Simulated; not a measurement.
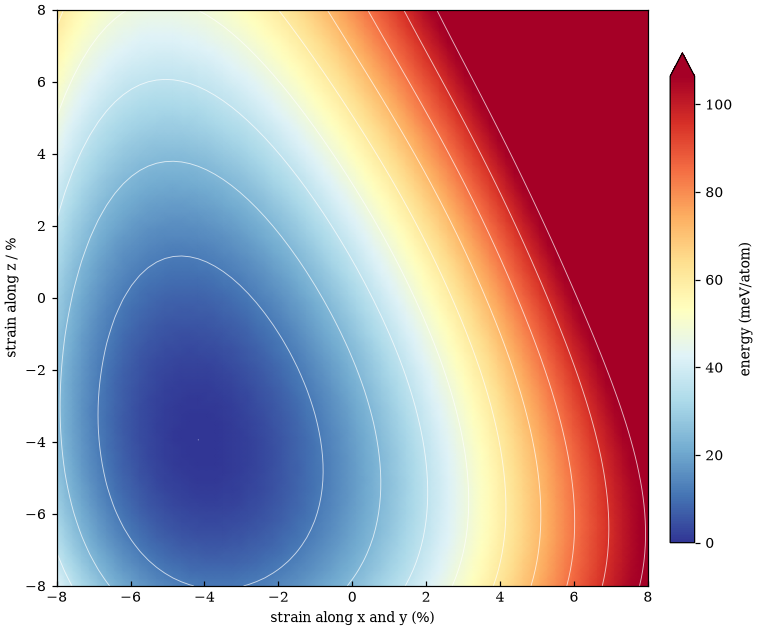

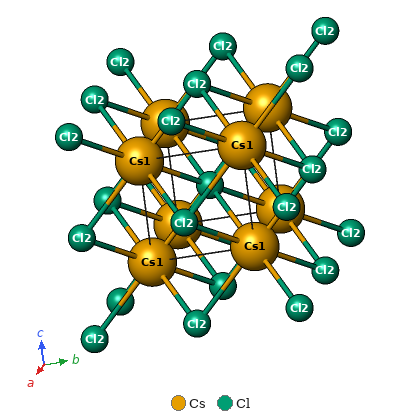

Energy landscape of CsCl (Fm-3m, No. 225; 2 atoms in the cell). 
- The cell is strained homogeneously, by one strain along x and y and another along z, with fractional coordinates fixed (x, y and z along the cube axes).
- Coordinates scanned: (1) strain along x and y; (2) strain along z.
- The grid has 5 × 5 points.
- Points are written as (first, second).
- All energies are given in meV/atom relative to the lowest grid point.
- The reference cell is the one listed in the database, not relaxed at this level.
- Theory: DFT LDA, scalar-relativistic, plane waves, PAW. Settings: cutoff 420 eV, k-mesh 6×6×6, gaussian smearing 0.05 eV, no spin polarisation.

Drawn: a smooth colour map with a few white contour lines, one colour for all values above the top of the scale. Between grid points the surface is interpolated. The second picture is the reference structure.

Describe this landscape.

Answer. The lowest grid point is at (−4 %, −4 %). It is the only kind of minimum in the scanned range. The highest grid point, (8 %, 8 %), lies 199 meV/atom above the lowest. The gap on the k-mesh is 4.7 eV at the lowest point and runs from 3.9 to 4.7 eV over the map.

Grid values (meV/atom):

```
strain along z ↓, strain along x and y →  −8  −4   0    4    8
                                       8  62  49  79  134  199
                                       4  43  26  53  104  165
                                       0  29   8  31   77  135
                                      −4  26   0  18   60  113
                                      −8  43  12  25   62  111
```
